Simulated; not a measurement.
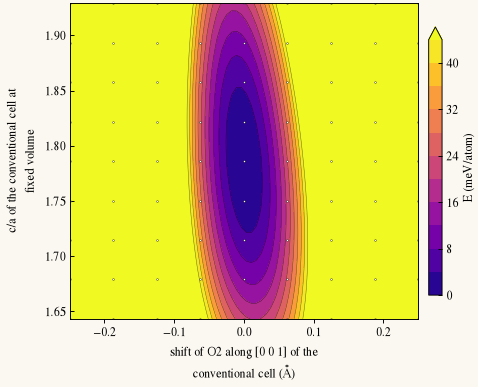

NiO2 (P-3m1, No. 164; 3 atoms in the cell). The energy is mapped over a free internal coordinate and the cell. Coordinates scanned: (1) shift of O2 along [0 0 1] of the conventional cell, Cartesian (0 0 1), its symmetry partners moved as symmetry demands (measured in the relaxed cell); (2) c/a of the conventional cell at fixed volume. Nothing is relaxed (all other coordinates fixed). Grid: 9 × 9 points. Points are written as (first, second). All energies are given in meV/atom relative to the lowest grid point. Method: DFT PBEsol, scalar-relativistic, plane waves, PAW. Settings: cutoff 520 eV, k-mesh 12×12×6 in the order of the run's cell vectors, gaussian smearing 0.05 eV, no spin polarisation.

The picture shows filled contours, dots at the grid points, one colour for all values above the top of the scale. Between grid points the surface is interpolated.

Q: Where is the minimum, and how stiff is the well along each coordinate?

A: The interpolated minimum is at the first coordinate ≈ 0.000 Å, the second coordinate ≈ 1.786. The curvatures there are about 38 eV/Å² and 5.9 eV, with a cross term of about 4.1 eV/Å (per cell of 3 atoms). Round the minimum the valley is somewhat tilted: raising the first coordinate shifts the best value of the second coordinate downwards (coupling k₁₂/√(k₁₁k₂₂) about 0.3).

Cost: the run behind this (3 atoms in its input) took 7.3 min on one thread of Intel Xeon Platinum 8375C (Ice Lake). Launch command: `dft run input.yaml --threads 1 --pin off --max-ram 2048MiB --backend cpu --events-out ev --progress --plain --runs-dir out`. The host was shared, and the program was a development build.
